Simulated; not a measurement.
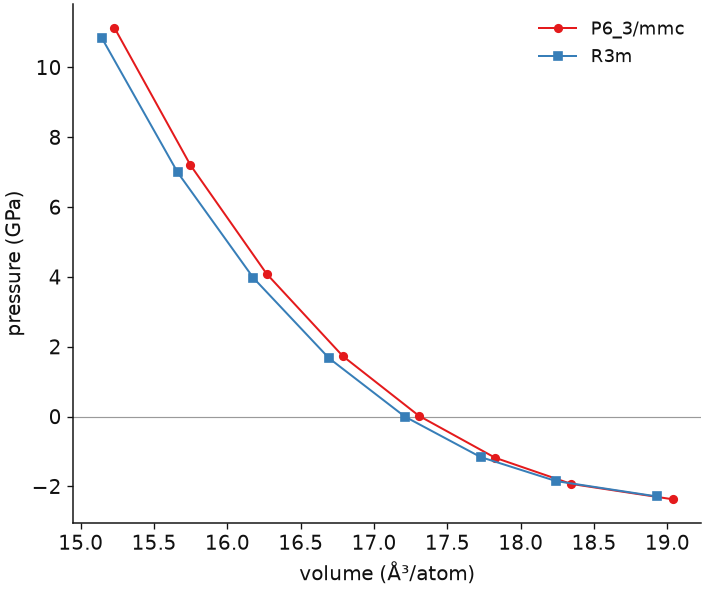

The picture above shows the pressure against volume, with one curve for each structure, for MoS₂.

Calculation: third-order Birch-Murnaghan fit to density functional energies at scaled volumes of the given relaxed cell, shape and atoms relaxed at each volume (as far as symmetry leaves them free); energies count from the fitted minimum; plane waves with PAW datasets, Γ-centred k mesh. Level: PBE with D3(BJ), no spin polarisation.

- wave cutoff: 420 eV
- occupations: Gaussian
- smearing width: 0.02 eV

Settings that differ: P6_3/mmc: k mesh 12×12×4; R3m: k mesh 12×12×12.

Question: Order the curves by fitted equilibrium volume, smallest first.

Answer: R3m 17.22, P6_3/mmc 17.32 Å³/atom.

Question: Order the curves by fitted bulk modulus, smallest first.

Answer: R3m 44.7, P6_3/mmc 46.2 GPa.

Question: For P6_3/mmc: how does the pressure vary with volume?

Answer: It falls from 11.14 GPa at volume 15.229 Å³/atom to −2.37 GPa at 19.036 Å³/atom, and changes sign near 17.31 Å³/atom.

Caveats: a crossing between the sampled k points may be missed; pressure derivative unusual.

Wall times with 3 to 6 atoms in the input, where recorded: PBE+D3(BJ) fixed-volume relaxation (14 runs), 50 s to 1.9 min each; PBE+D3(BJ) cell relaxation (2 runs), 68 s to 1.8 min each. They ran on one thread of Arm Neoverse V1 or Arm Neoverse V2. The times give a sense of scale, and aren't a controlled comparison. The hosts were shared with other jobs. The program was a development build.
